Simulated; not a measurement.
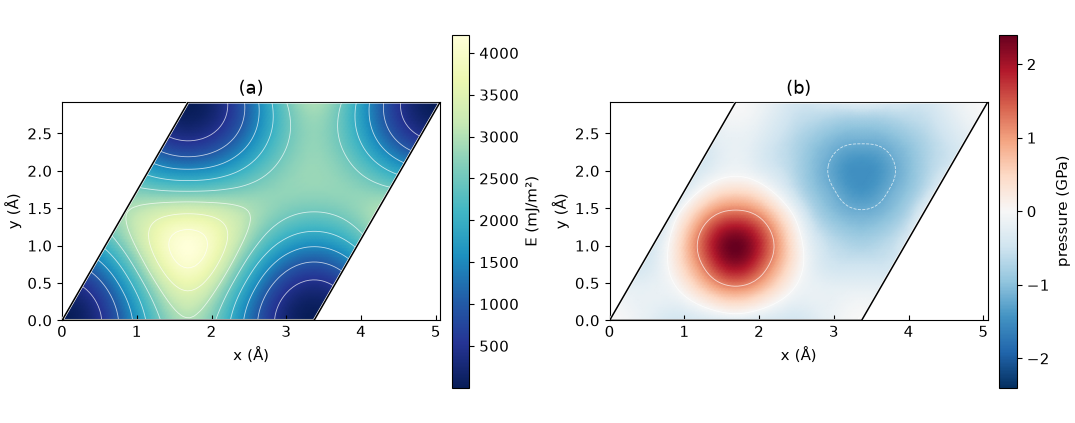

BAs (F-43m, No. 216; 6 atoms in the cell). Gamma surface: rigid slide across a plane, one fault a cell; the plane is (1 −1 1) of the conventional cell, and the faces at the cut hold As and B. Places are given modulo a cell vector. The map is drawn in real space over the plane of the slide. Nothing is relaxed (rigid halves, spacing across the cut fixed). The scan uses a 12 × 12 grid; 31 points were computed and 113 follow by symmetry. Energies: mJ/m², counted from the lowest grid point. The band gap closes in part of the range. All numbers below come from DFT PBEsol, scalar-relativistic, plane waves, PAW. Settings: cutoff 520 eV, k-mesh 9×9×4 in the order of the run's cell vectors, gaussian smearing 0.05 eV, no spin polarisation.

Panel (a) is the energy and panel (b) the computed pressure on the same grid.

In the figure: a smooth colour map with a few white contour lines, the outline of one cell of the plane. Between grid points the surface is interpolated.

How does the pressure vary over the map, and what is it at the lowest grid point?

Answer. It runs from −1.48 GPa at (8/12, 8/12) of the cell vectors to 2.40 GPa at (4/12, 4/12) of the cell vectors. At the lowest grid point, (0/12, 0/12) of the cell vectors, it is 0.00 GPa.

| slide along a2 ↓, slide along a1 → | 0/12 | 1/12 | 2/12 | 3/12 | 4/12 | 5/12 | 6/12 | 7/12 | 8/12 | 9/12 | 10/12 | 11/12 |
| --- | --- | --- | --- | --- | --- | --- | --- | --- | --- | --- | --- | --- |
| 11/12 | −0.08 | −0.08 | −0.25 | −0.48 | −0.64 | −0.76 | −0.83 | −0.83 | −0.76 | −0.64 | −0.48 | −0.25 |
| 10/12 | −0.25 | −0.17 | −0.25 | −0.48 | −0.72 | −0.94 | −1.09 | −1.12 | −1.09 | −0.94 | −0.72 | −0.48 |
| 9/12 | −0.43 | −0.21 | −0.21 | −0.43 | −0.64 | −0.94 | −1.18 | −1.37 | −1.37 | −1.18 | −0.94 | −0.64 |
| 8/12 | −0.40 | −0.14 | −0.03 | −0.14 | −0.40 | −0.76 | −1.09 | −1.37 | −1.48 | −1.37 | −1.09 | −0.76 |
| 7/12 | −0.32 | 0.15 | 0.47 | 0.47 | 0.15 | −0.32 | −0.83 | −1.12 | −1.37 | −1.37 | −1.12 | −0.83 |
| 6/12 | −0.25 | 0.42 | 1.03 | 1.25 | 1.03 | 0.42 | −0.25 | −0.83 | −1.09 | −1.18 | −1.09 | −0.83 |
| 5/12 | −0.32 | 0.42 | 1.31 | 1.96 | 1.96 | 1.31 | 0.42 | −0.32 | −0.76 | −0.94 | −0.94 | −0.76 |
| 4/12 | −0.40 | 0.15 | 1.03 | 1.96 | 2.40 | 1.96 | 1.03 | 0.15 | −0.40 | −0.64 | −0.72 | −0.64 |
| 3/12 | −0.43 | −0.14 | 0.47 | 1.25 | 1.96 | 1.96 | 1.25 | 0.47 | −0.14 | −0.43 | −0.48 | −0.48 |
| 2/12 | −0.25 | −0.21 | −0.03 | 0.47 | 1.03 | 1.31 | 1.03 | 0.47 | −0.03 | −0.21 | −0.25 | −0.25 |
| 1/12 | −0.08 | −0.17 | −0.21 | −0.14 | 0.15 | 0.42 | 0.42 | 0.15 | −0.14 | −0.21 | −0.17 | −0.08 |
| 0/12 | 0.00 | −0.08 | −0.25 | −0.43 | −0.40 | −0.32 | −0.25 | −0.32 | −0.40 | −0.43 | −0.25 | −0.08 |

Cost: the run behind this (6 atoms in its input) took 11 min on 2 threads of Arm Neoverse V2. Command: `dft run input.yaml --threads 2 --pin off --max-ram 4096MiB --backend cpu --events-out ev --progress --plain --runs-dir out`. The host was shared with other jobs. The program was a development build.
